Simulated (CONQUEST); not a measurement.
**Energy of LaBiSe₂O along an even scaling of the cell**

System: LaBiSe₂O (P4/nmm, 10 atoms in the cell).
Method: Kohn-Sham DFT of a periodic cell, PBEsol, PseudoDojo NC PBEsol, no spin polarisation (CONQUEST 1.3).

The 7 runs differ only in the geometry, by an even scaling of the cell at fixed fractional positions. The structure derives from a Materials Project entry.

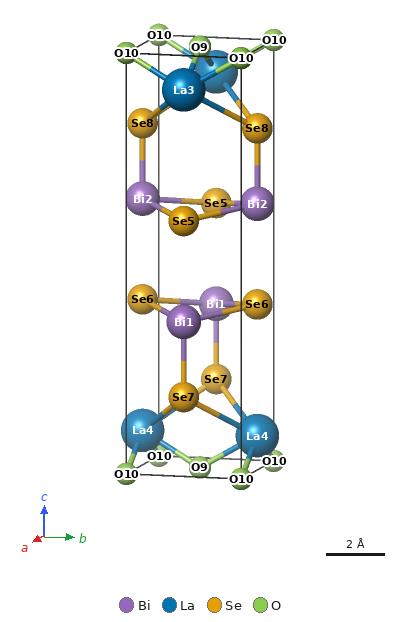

Figure 1. The structure of run 4 (ball-and-stick view of the cell of the calculation, seen slightly off an axis; atoms are numbered from 1 in the order of the input).

**Input of run 4**
```
IO.Title LaBiSe2O
IO.Coordinates coords.dat
IO.FractionalAtomicCoords T
IO.Iprint 2
IO.Iprint_init 1
General.NumberOfSpecies 4
General.PseudopotentialType hamann
AtomMove.TypeOfRun static
AtomMove.FullStress T
Grid.PointsAlongX 48
Grid.PointsAlongY 48
Grid.PointsAlongZ 160
DM.SolutionMethod diagon
Diag.MPMesh T
Diag.GammaCentred T
Diag.MPMeshX 7
Diag.MPMeshY 7
Diag.MPMeshZ 2
Diag.kT 0.00183747
minE.SCTolerance 1e-6
SC.MaxIters 100
IO.AtomChargeOutput T
SC.KerkerPreCondition T
SC.KerkerFactor 0.3
SC.LinearMixingFactor 0.3
%block ChemicalSpeciesLabel
1 208.980 Bi
2 138.910 La
3 78.960 Se
4 16.000 O
%endblock
```

Command:
```bash
OMP_NUM_THREADS=1 Conquest
```

Lattice vectors (Å) and fractional positions of run 4:
```
   4.154044    0.000000    0.000000
   0.000000    4.154044    0.000000
   0.000000    0.000000   14.843668
Bi  0.000000  0.500000  0.367342
Bi  0.500000  0.000000  0.632658
La  0.000000  0.500000  0.918335
La  0.500000  0.000000  0.081665
Se  0.000000  0.500000  0.606683
Se  0.500000  0.000000  0.393317
Se  0.000000  0.500000  0.188438
Se  0.500000  0.000000  0.811562
O   0.500000  0.500000  0.000000
O   0.000000  0.000000  0.000000
```

Run 6 has the same physical settings and fractional positions; its lattice vectors (Å) are:
```
   4.208709    0.000000    0.000000
   0.000000    4.208709    0.000000
   0.000000    0.000000   15.039002
```

**Results, with one run withheld**

| run | volume per atom (Å³) | free energy per atom, from the lowest run given (meV) | pressure (GPa) | gap on the mesh (eV) |
| --- | --- | --- | --- | --- |
| 1 | 24.077 | 9.07 | 3.25 | 0.71 |
| 2 | 24.590 | 1.74 | 1.40 | 0.68 |
| 3 | 25.102 | 0.00 | −0.26 | 0.65 |
| 4 | 25.614 | 3.34 | −1.83 | 0.62 |
| 5 | 26.127 | 11.34 | −3.17 | 0.59 |
| 6 | 26.639 | ? | ? | ? |
| 7 | 27.151 | 39.04 | −5.46 | 0.54 |

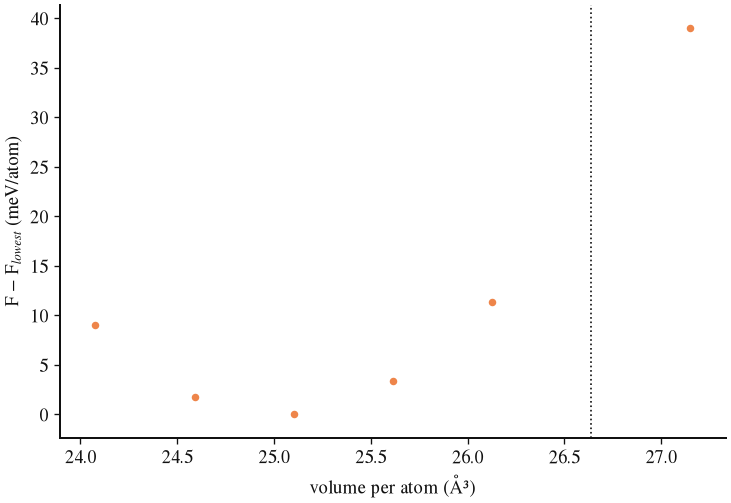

Figure 2. Free energy per atom of the runs given; the dotted line marks run 6.

Estimate the energy of run 6 from the others.

A cubic polynomial in V^(−2/3) (the Birch–Murnaghan form), fitted to the 6 runs given, misses them by at most 0.03 meV per atom. With x = V^(−2/3) − 0.11570 Å⁻², it reads F = 1.4565 − 2488.1 x + 1.0099e+06 x² + 9.3168e+05 x³ (meV per atom). At run 6 it gives 23.34 meV per atom, and the run itself gives 23.34. The slope of the fit gives a pressure −dF/dV of −4.36 GPa there, and the run prints −4.38 GPa. The fit has its minimum at 25.010 Å³ per atom, where V d²F/dV² gives 78.9 GPa. Cell shape and fractional positions are held, so this is the stiffness under even scaling; the relaxed bulk modulus wasn't computed and can be far lower in a crystal of layers, chains or molecules like this one. The gap on the mesh goes, without turning, from 0.71 eV in run 1 to 0.54 eV in run 7; run 6 has 0.56 eV. These are gaps of this functional on this mesh, which can miss the band edges; they aren't the measured gap.

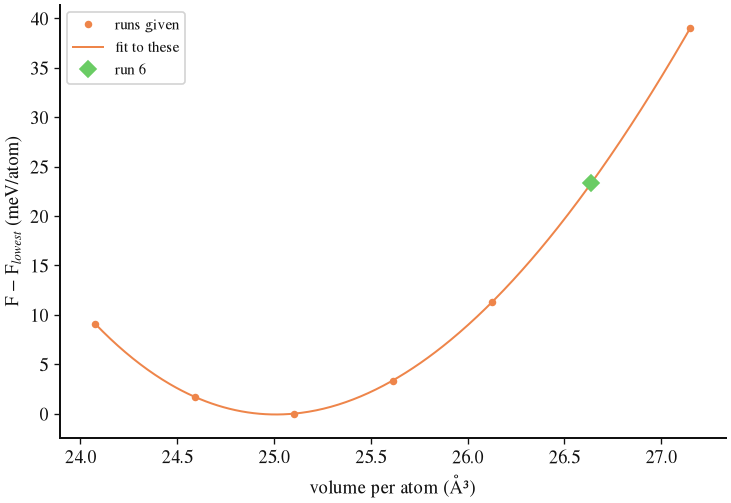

Figure 3. The fit and the withheld run.

**Some lines of the output (run 6)**
```
[...]
          DFT Total Energy                 :      -751.852899621864708 Ha
          Free Energy (E-TS)               :      -751.852940065721555 Ha
          DFT Total Energy                 :      -751.852909906099057 Ha
          Free Energy (E-TS)               :      -751.852937206038860 Ha
          DFT Total Energy                 :      -751.852922587112971 Ha
          Free Energy (E-TS)               :      -751.852936881164965 Ha
          DFT Total Energy                 :      -751.852924163666444 Ha
          Free Energy (E-TS)               :      -751.852936743860482 Ha
          DFT Total Energy                 :      -751.852924204682722 Ha
          Free Energy (E-TS)               :      -751.852936807644483 Ha
          DFT Total Energy                 :      -751.852924679421335 Ha
      | Free Energy as E-TS      =      -751.852936807644483 Ha
      |* DFT total energy        =      -751.852924679421335 Ha
    force: Average pressure:     -4.37574325 GPa
```

Notes: Spin–orbit coupling is left out, which matters for Bi. With a small basis of atomic orbitals these values can differ much from converged plane-wave results.

Time and hardware: 7 timed runs behind this (PBEsol equation of state) took 5 to 5.8 min of wall time each (median 5.7 min), on one thread of AMD EPYC 9R14 (Zen 4). The hosts were shared with other jobs, which can slow a run.
